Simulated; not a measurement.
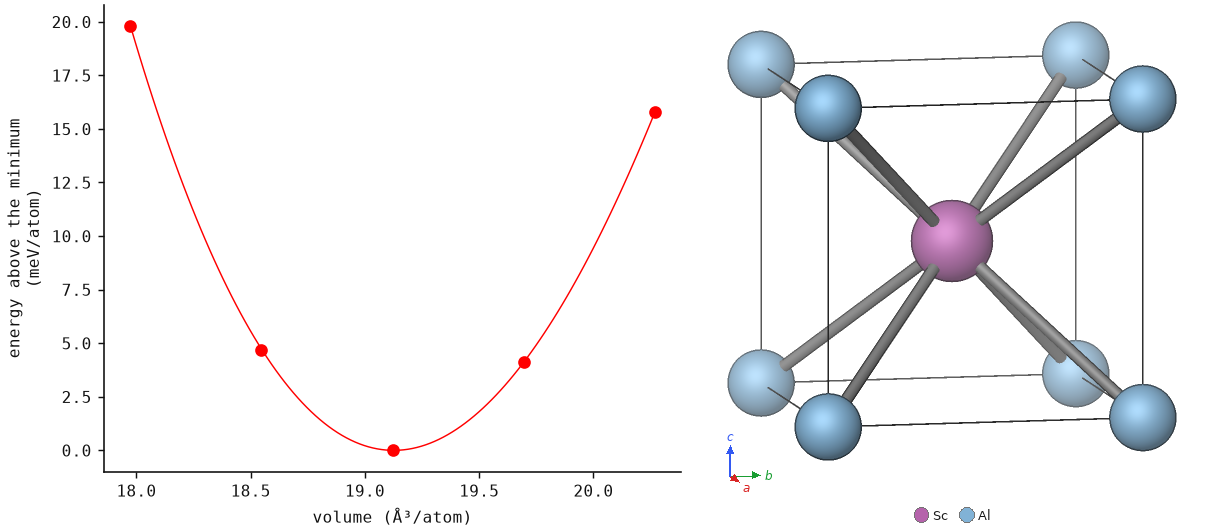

**Figure.** Energy above the minimum against volume for ScAl, space group Pm-3m (No. 221). The conventional cell is drawn beside the plot.

A third-order Birch–Murnaghan fit gives V0 = 19.13 Å³/atom, B0 = 82 GPa and B′ = 4.3. The energy above the minimum is 19.8 meV/atom at volume 17.974 Å³/atom and 15.8 meV/atom at 20.268 Å³/atom; the lowest computed point is at volume 19.121 Å³/atom (0.0 meV/atom). The solid is metallic at every point.

Computed with an electronic-structure code: third-order Birch-Murnaghan fit to density functional energies at scaled volumes of the given relaxed cell, shape and atoms relaxed at each volume (as far as symmetry leaves them free); energies count from the fitted minimum; plane waves with PAW datasets, Γ-centred k mesh. Level: r2SCAN, no spin polarisation.

- wave cutoff: 500 eV
- k mesh: 12×12×12
- occupations: Gaussian
- smearing width: 0.1 eV

Cell as given: a = 3.369 Å, b = 3.369 Å, c = 3.369 Å, α = 90.00°, β = 90.00°, γ = 90.00°; 2 atoms.

Wall time of the runs with 2 atoms in the input, where recorded: r2SCAN single point (3 runs), 5.3 to 5.7 s each; r2SCAN cell relaxation, 18 s. They ran on one thread of Arm Neoverse V1. This isn't a like-for-like benchmark. The hosts were shared, and the program was a development build.
